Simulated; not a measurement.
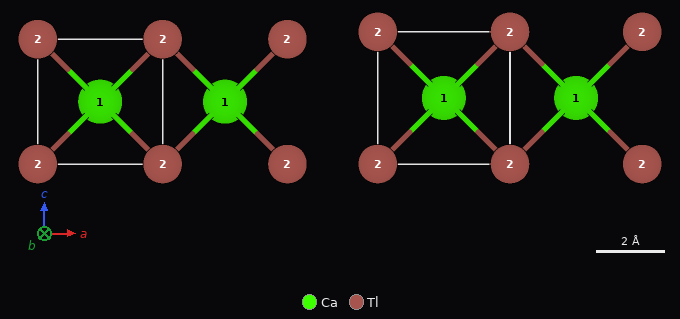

Two geometries of a crystal of CaTl (a generated structure, set up in Pm-3m) (coarse preliminary run), drawn at one scale. One is the start of a relaxation, the other its converged end. A ball-and-stick model of the cell of the calculation, repeated 2 × 1 × 1 with one cell outlined, seen along the b axis.

Computed with DFT PBE, scalar-relativistic, plane waves, PAW. Set-up: plane-wave cutoff 420 eV; k-point mesh 6 × 6 × 6; occupations gaussian; smearing width 0.1 eV; no spin polarisation; cell and atoms relaxed; force threshold 0.05 eV/Å; at most 60 steps.

Which geometry has the lower energy?

The right one is the relaxed one. Case: Hg → Tl, Sc → Ca on all its sites, cell and atoms relaxed. The atoms keep their places relative to the cell (all moves are under 0.005 Å). The volume changes by +18.8 %, with a = b = c 3.676 → 3.893 Å (+5.9 %). Some distances before and after: Ca1–Tl2 3.183 → 3.371 Å. The space group stays Pm-3m (No. 221). Over 2 accepted moves (3 points after the start) the energy falls by 115 meV per atom. All forces vanish by symmetry, so only the cell relaxes. The pressure goes from 8.70 to 0.30 GPa. At 1 point the geometry stayed and the basis and grid were re-selected for the new cell (energy shift of 0.6 meV per atom at most each time). The run took of the order of 6 core-seconds on a shared host.
